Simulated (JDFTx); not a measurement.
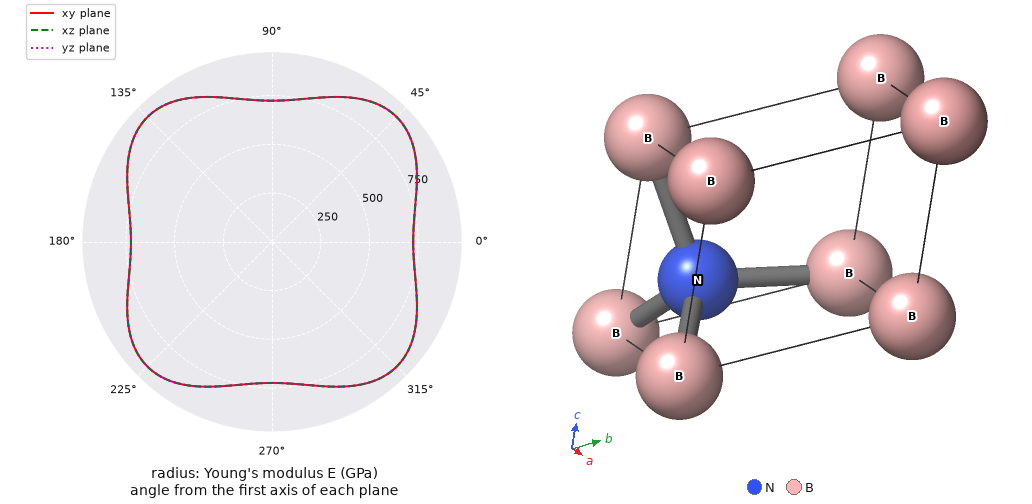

How it was computed, with JDFTx 1.7.0 (patched build): plane-wave DFT, no spin polarisation; elastic constants in Voigt order on the axes of the given cell. Level: PBEsol.

- k mesh: 13×13×13
- occupations: Fermi–Dirac
- smearing width: 0.05 eV
- potentials: PseudoDojo SR PBEsol 0.4.1 standard
- wave cutoff: 1143 eV
- density cutoff: 9143 eV

The given structure:
```yaml
crystal:
  lattice:
    - [0.00000, 1.80372, 1.80372]
    - [1.80372, 0.00000, 1.80372]
    - [1.80372, 1.80372, 0.00000]
  atoms:
    - { symbol: N, position: [0.25000, 0.25000, 0.25000] }
    - { symbol: B, position: [0.00000, 0.00000, 0.00000] }
```

**Figure.** Young's modulus as a function of direction in the xy, xz and yz planes for BN, space group F-43m (No. 216). The cell is drawn beside the plot.

Over all directions E runs from 724 to 987 GPa, a ratio of 1.36. E is 724 GPa along x, y and z alike, and 987 GPa along the body diagonal x + y + z. The Hill averages are K = 385 GPa and G = 390 GPa; K/G = 0.99.
